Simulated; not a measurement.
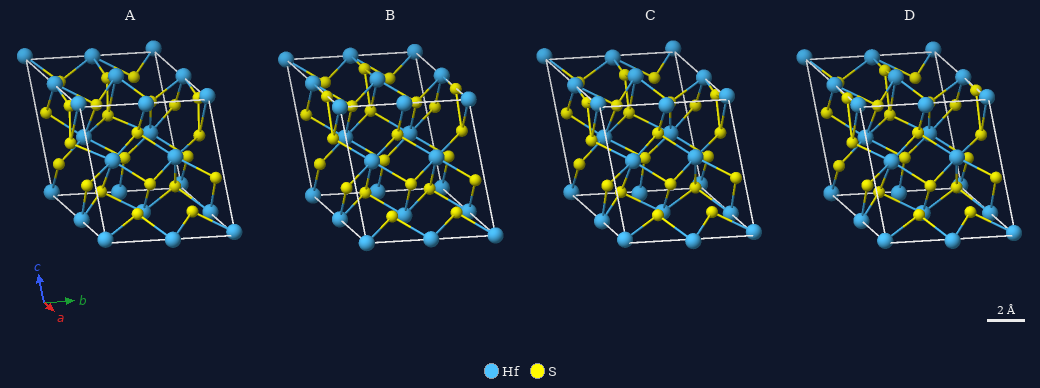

4 geometries from one relaxation of a defect cell of composition Hf$_{4}$S$_{9}$, in shuffled order. A ball-and-stick model of the larger cell on standard axes (2 times the calculation's cell), seen slightly off an axis.

Case: S interstitial, charge +0, atoms relaxed.

Computed with DFT PBE+D3(BJ), scalar-relativistic, plane waves, PAW. (plane-wave cutoff 420 eV; k-point mesh 3 × 3 × 3; occupations gaussian; smearing width 0.02 eV; no spin polarisation; atoms relaxed in a fixed cell; force threshold 0.02 eV/Å; at most 60 steps)

Order the frames from highest to lowest energy.

Answer. B, D, C, A. They are steps 0, 3, 7, 27, at +1.324 eV per cell of the calculation, +0.620 eV per cell of the calculation, +98.0 meV per cell of the calculation relative to the last. The atom that moves furthest is an S atom (0.53 Å roughly along [−1 0 −3]). Largest moves by element: S 0.53 Å, Hf 0.37 Å. The cell stays as it was. Some distances before and after: S–S 2.599 → 3.198 Å, Hf–S 2.846 → 2.382 Å, S–S 2.545 → 2.989 Å, S–S 2.451 → 2.064 Å. Bond angles that change, for instance: Hf–S–Hf 177.4° → 152.3°, Hf–S–S 56.7° → 81.7°, S–Hf–S 180.0° → 162.9°. After 24 accepted moves (27 points after the start) the energy has fallen by 1.324 eV per cell of the calculation. The largest force component goes from 0.94 to 0.014 eV/Å. The line search rejected the trial steps at points 24, 25 of the run, counted from 0. 1 step only repeated the SCF at the same geometry. The forces were under the threshold at step 12 (counted from 0), but the run went on from there. Cost: 2.4 min on 4 threads of Intel(R) Xeon(R) 6975P-C (Granite Rapids) (shared host), peak memory 1 GiB.

Limits of the set-up: the periodic images lie only 6.8 Å apart, so the values are limited by the cell's size.
